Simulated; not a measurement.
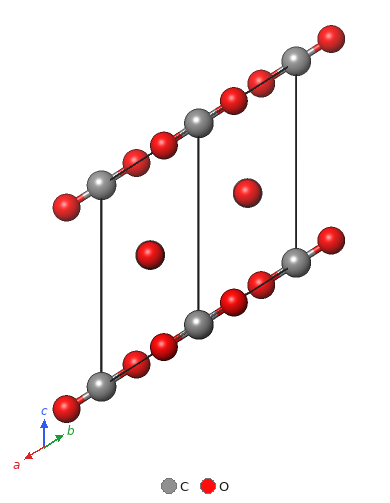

We look at a ball-and-stick model of the crystal along [110]. The box is the conventional unit cell; atoms on or close to its faces, edges and corners are drawn wherever they repeat. Finite groups of bonded atoms are drawn whole.

Lattice: a = 4.59 Å, b = 4.59 Å, c = 6.44 Å, α = 90.00°, β = 132.00°, γ = 90.00°.

The bonds drawn are C–O up to 1.65 Å (cut-off distances).

The composition is CO₂.

Q: How many neighbours does O have, and of what kind?

A: Each O has one C at about 1.2 Å.

Q: What is the coordination of C?

A: Two O in a linear arrangement at about 1.2 Å.

Q: Does the bonding give isolated units, chains, sheets or a framework?

A: The bonds build separate CO2 groups.

It derives from a structure listed in the Materials Project. Later steps of the study changed the cell or its atoms. The atoms were relaxed in a fixed cell with DFT PBEsol, scalar-relativistic, plane waves, PAW.

Run time: the PBEsol relaxation behind this (6 atoms in its input) took 14 s (wall time) on one thread (processor not recorded). The program was a development build.
